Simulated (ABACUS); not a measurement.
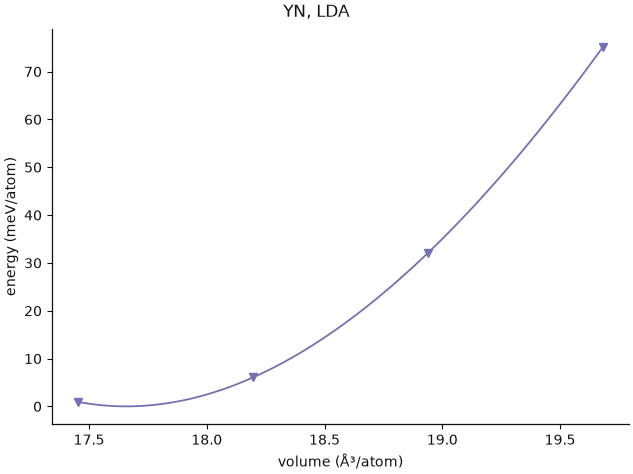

The picture above shows the energy against volume for YN, space group F-43m (No. 216).

Structure:
```xyz
2
Lattice="0.0000 2.6480 2.6480 2.6480 0.0000 2.6480 2.6480 2.6480 0.0000" Properties=species:S:1:pos:R:3 pbc="T T T"
Y     0.0000    0.0000    0.0000
N     1.3240    1.3240    1.3240
```

Calculation (ABACUS 3.10.1): DFT in plane waves or numerical atomic orbitals with pseudopotentials, no spin polarisation; energies at scaled volumes of the given cell, shape and fractions fixed, counted from the fit's minimum, third-order Birch-Murnaghan fit. Level: LDA.

```tsv
setting	value
k mesh	6×6×6
occupations	Fermi–Dirac
smearing width	0.05 eV
potentials	SG15 ONCV 1.2 PBE
wave cutoff	1143 eV
density cutoff	4572 eV
program settings	basis pw
```

This calculation gives: equilibrium volume 17.66 Å³/atom and bulk modulus 124 GPa.

Now the level changes from LDA to r2SCAN. How do these quantities change?

The equilibrium volume rises from 17.66 to 18.27 Å³/atom (+3.5 %) and the bulk modulus falls from 124 to 118 GPa (−4.8 %).

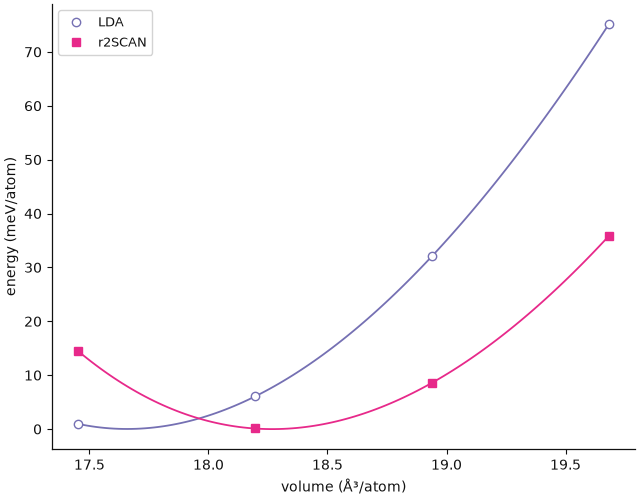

The two results together.

V0 and the bulk modulus come from third-order Birch–Murnaghan fits.

Wall-clock times with 2 atoms in the input: LDA equation of state (5 runs), 2.9 to 13 s each; r2SCAN equation of state (5 runs), 11 to 50 s each. They ran on 4 MPI ranks of Intel Xeon Platinum 8488C (Sapphire Rapids). Launch command: `OMP_NUM_THREADS=1 mpirun -np 4 abacus > log`. The times give a sense of scale, and aren't a controlled comparison. The hosts were shared with other jobs.
